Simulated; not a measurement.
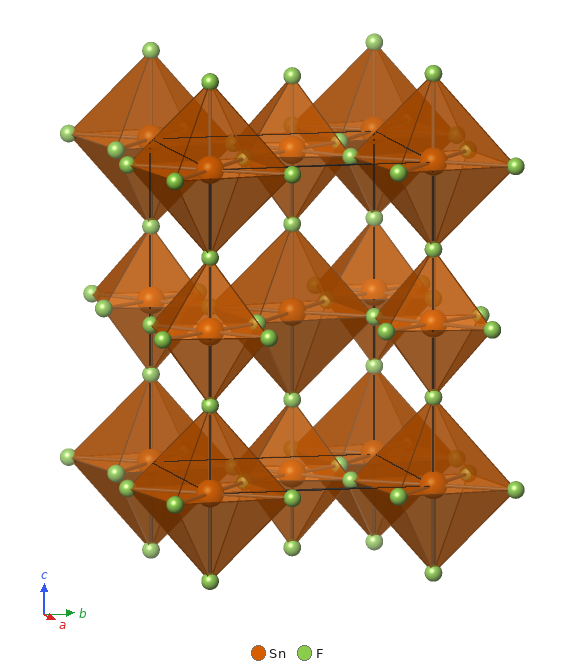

The crystal in a polyhedral representation, seen slightly off an axis. Atoms at the boundary of the conventional unit cell (the box) are drawn once for each face, edge or corner they touch. Some atoms of the next cells are drawn as well.

What can be read from this drawing?

- It has the composition SnF₃.
- It belongs to space group I4/m (No. 87) and has a body-centred tetragonal lattice.
- Cell content 4 Sn, 12 F; Z = 4.
- The polyhedra are SnF6 octahedra; they share corners.
- About every Sn there are six F in an octahedral arrangement. F is coordinated by two Sn.
- The bonds build a three-dimensional framework.

The starting point was a measured structure from the Crystallography Open Database. The cell was then strained or its atoms displaced on purpose. A calculation with the program used it as input.

Time and hardware: the PBE+D3(BJ) single point behind this (8 atoms in its input) took 8.1 s of wall time on 2 threads of Arm Neoverse V2, with a peak memory of 0.54 GiB. The host was shared, and the program was a development build.
